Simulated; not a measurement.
Li$_{8}$MgNb$_{7}$HO$_{24}$ (cell with a defect)

```
Li Mg Nb O H
1.0
    -5.18950   -2.99616    4.67149
     5.18950   -2.99616    4.67149
     0.00000    5.99232    4.67149
Li Mg Nb O H
8 1 7 24 1
Direct
  0.27943 0.28962 0.28758
  0.76442 0.77802 0.27300
  0.78360 0.27938 0.78577
  0.26636 0.78144 0.78872
  0.78445 0.78220 0.78826
  0.27286 0.27176 0.78032
  0.28432 0.75436 0.27588
  0.78277 0.27226 0.27177
  0.98060 0.98654 0.98138
  0.49752 0.49552 0.00155
  0.49467 0.99740 0.49811
  0.99671 0.49927 0.49895
  0.49755 0.49743 0.50438
  0.99132 0.00083 0.50443
  0.99739 0.49322 0.00481
  0.49237 0.00433 0.99590
  0.54061 0.41501 0.23504
  0.06992 0.92354 0.23282
  0.04087 0.41548 0.73047
  0.54286 0.91697 0.72964
  0.23285 0.53338 0.41394
  0.72990 0.03259 0.40535
  0.73116 0.53777 0.91474
  0.24545 0.03165 0.90667
  0.41627 0.23453 0.53779
  0.91611 0.73708 0.53337
  0.91259 0.24771 0.03342
  0.41589 0.73104 0.03894
  0.73199 0.41893 0.54330
  0.22971 0.92392 0.55048
  0.23481 0.41503 0.04421
  0.72152 0.90869 0.04160
  0.41108 0.54093 0.73458
  0.90084 0.04362 0.72769
  0.91195 0.54700 0.23626
  0.40087 0.04551 0.23209
  0.52792 0.73407 0.41338
  0.03174 0.23615 0.41324
  0.03037 0.72469 0.90407
  0.54015 0.23769 0.91226
  0.17036 0.00001 0.21055
```

Theory: DFT PBE, scalar-relativistic, plane waves, PAW.

Predict the valence pseudo-density and electron localisation function between the atoms.

Answer. Nb–O (1.83 Å): ρ at the midpoint is about 1.3 e/Å³; the ELF peaks at about 0.80 in the valence shell of O, 0.5 Å from its nucleus, and drops to about 0.30 between the two atoms.
Mg–O (2.07 Å): ρ at the midpoint is about 0.34 e/Å³; the ELF peaks at about 0.85 in the valence shell of O, 0.7 Å from its nucleus, and is about 0.30 at the midpoint.
Nb–O (1.87 Å): the density is about 1.2 e/Å³ at the midpoint; the ELF peaks at about 0.80 in the valence shell of O, 0.5 Å from its nucleus, and drops to about 0.30 between the two atoms (no shared electron pair shows on this line).

Does the calculation give a band gap?

Answer. It has no gap at the Fermi level in this calculation.

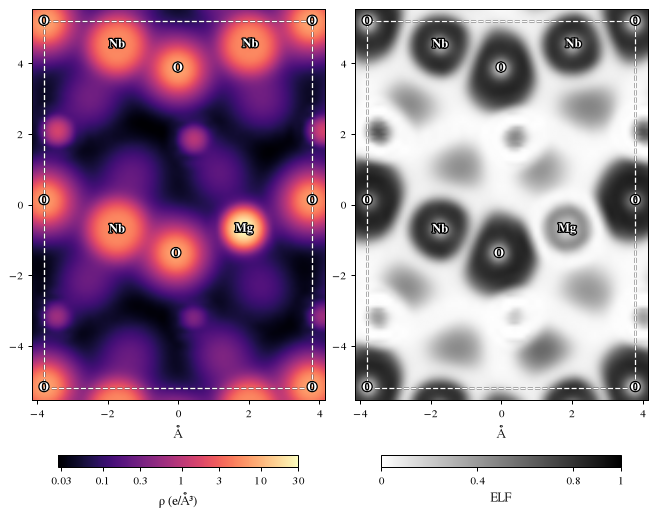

Computed valence pseudo-density and electron localisation function on the (110) plane of the calculation cell, in this order. Atoms just off the plane (Li, 0.5 Å away) can leave unmarked features too.

In a PAW calculation such maps are meaningful between the atoms, not at the nuclei.

A run of the PBE relaxation behind this (41 atoms in its input) took 3.4 min of wall time on 8 threads of Arm Neoverse V1, with a peak memory of 2.8 GiB. The command was `dft run input.yaml --threads 8 --pin off --max-ram 22528MiB --backend cpu --events-out ev --progress --plain --runs-dir out`. The host was shared, so the time is rough. The program was a development build.
